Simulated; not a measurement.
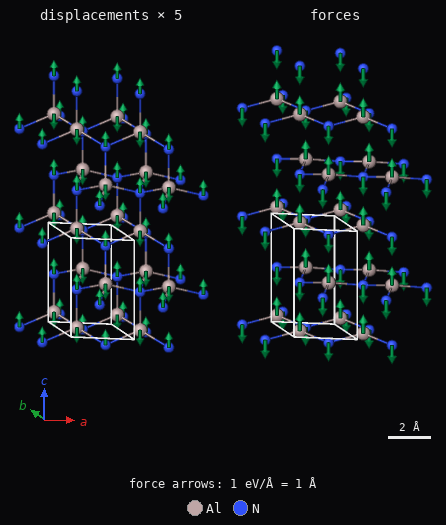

Left: a symmetric starting cell of AlN, with green arrows for the displacements applied to it (without the part that the change of the cell carries along). Right: the displaced structure with the computed forces. Besides, the cell is strained by +9.2 % along c and +0.2 % across it (volume +9.8 %). Style: ball-and-stick. Shown: the cell of the calculation, repeated 2 × 2 × 2 with one cell outlined, slightly off an axis.

Level of theory: DFT PBEsol, scalar-relativistic, plane waves, PAW. (plane-wave cutoff 420 eV; k-point mesh 9 × 9 × 6; occupations gaussian; smearing width 0.02 eV; no spin polarisation)

> How do the forces relate to the distortion?

Atoms are displaced by 0.16 Å relative to the cell. No relaxation follows. The starting cell wasn't computed here and needn't be at equilibrium, so the pressure needn't be due to the change alone. The pressure is −2.0 GPa (not all of it need come from the change, since the unchanged cell can be under pressure at this level too). The principal stresses (compression positive) are −17.5 GPa along c and 5.7 GPa across it. The largest forces, 0.97 eV/Å, act on Al and N. The forces point straight back along the displacements (cosine −1.00). Among the bonded contacts that change: Al–N 1.917 → 2.421 Å, Al–N 1.885 → 1.825 Å. The space group stays P6_3mc (No. 186).

The PBEsol single point behind this (4 atoms in its input) took 3.7 s of wall time on one thread (processor not recorded). The program was a development build.
